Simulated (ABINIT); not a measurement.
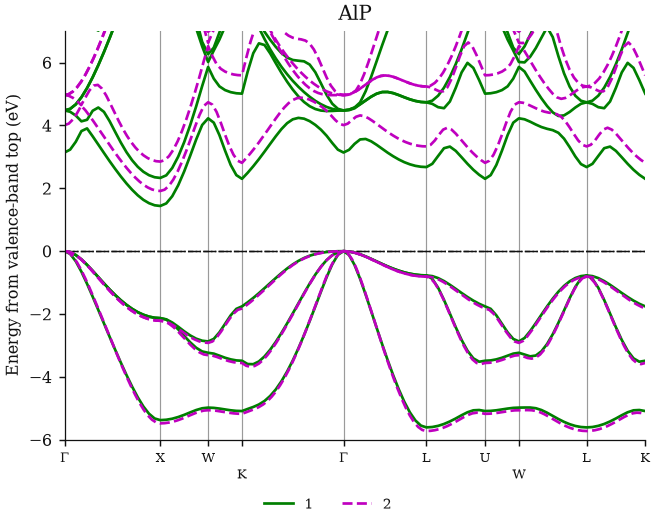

Band structures of zincblende AlP, space group F-43m, 2 atoms in the primitive cell (cubic a = 5.451 Å), by two methods on the same cell. Each is counted from its own valence-band top.

Which curve is which? The methods: LDA, r2SCAN.

1 is LDA; 2 is r2SCAN. LDA gives a gap of 1.44 eV along the path and r2SCAN gives a gap of 1.92 eV along the path.

Settings. LDA: JTH PAW LDA v2.0, no spin polarisation, no spin-orbit coupling, 8×8×8 k mesh, 544 eV cutoff, Fermi-Dirac smearing of 0.05 eV (ABINIT). r2SCAN: JTH PAW PBE v2.0, no spin polarisation, no spin-orbit coupling, 8×8×8 k mesh, 653 eV cutoff, Fermi-Dirac smearing of 0.05 eV (ABINIT 10.8.3 (patched build)).

Bands are joined in order of energy. LDA, GGA and most meta-GGA functionals understate gaps. r2SCAN: the PAW data sets were made with another functional.

Wall-clock times with 2 atoms in the input: LDA band structure, 26 s on one thread of Arm Neoverse V1; r2SCAN band structure, 2.8 min on one thread of Intel Xeon 6975P-C (Granite Rapids). The times give a sense of scale, and aren't a controlled comparison. The hosts were shared with other jobs.
